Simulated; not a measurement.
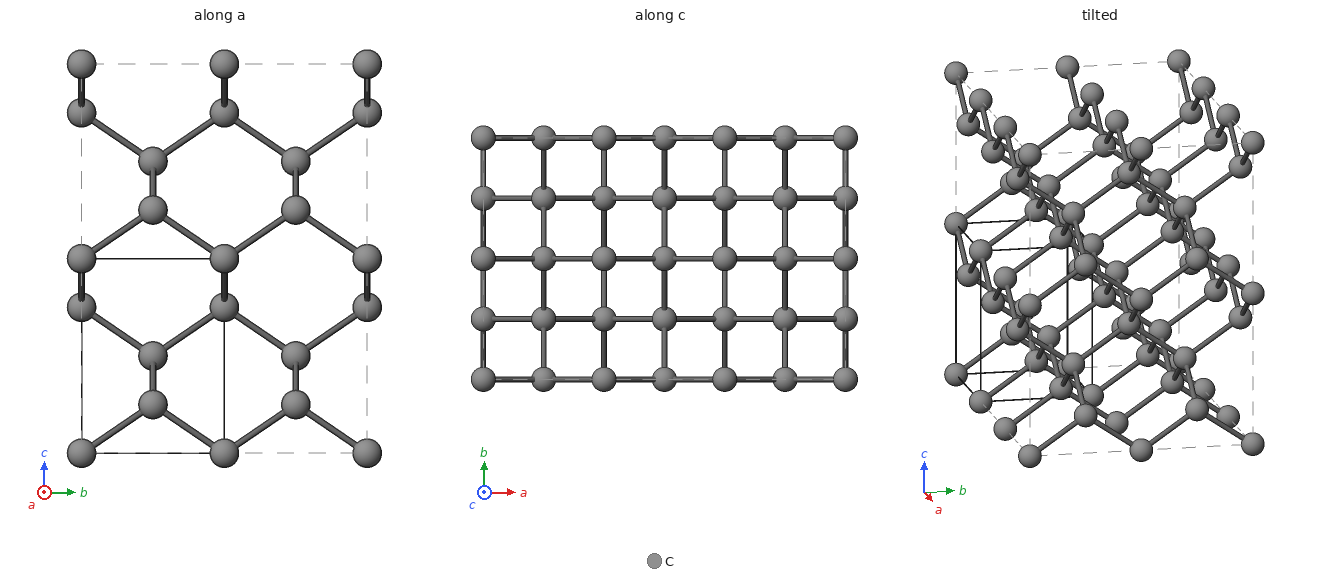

The structure above is drawn in ball-and-stick style and viewed along the a axis, along the c axis and slightly off an axis. The conventional unit cell (solid box) is repeated to 3×2×2 cells. Cell: a = 2.714 Å, b = 2.714 Å, c = 3.696 Å, α = 90.00°, β = 90.00°, γ = 90.00°.

- The element is carbon.
- The structure has I4_1/amd (No. 141) symmetry and a body-centred tetragonal lattice.
- The cell holds four atoms.
- C bonds to four C in a tetrahedral arrangement at about 1.6 Å.
- The bonds build a three-dimensional framework.

The model was built from a structure as deposited in the Crystallography Open Database. The cell was then strained or its atoms displaced on purpose. It went into a calculation with the program.

At this level of theory the cell isn't at rest (stretched, at -60 GPa), so its distances can differ from those at equilibrium, the more so the softer the solid.

Timing: the PBEsol single point behind this (2 atoms in its input) took 1.9 s of wall time on one thread (processor not recorded). The program was a development build.
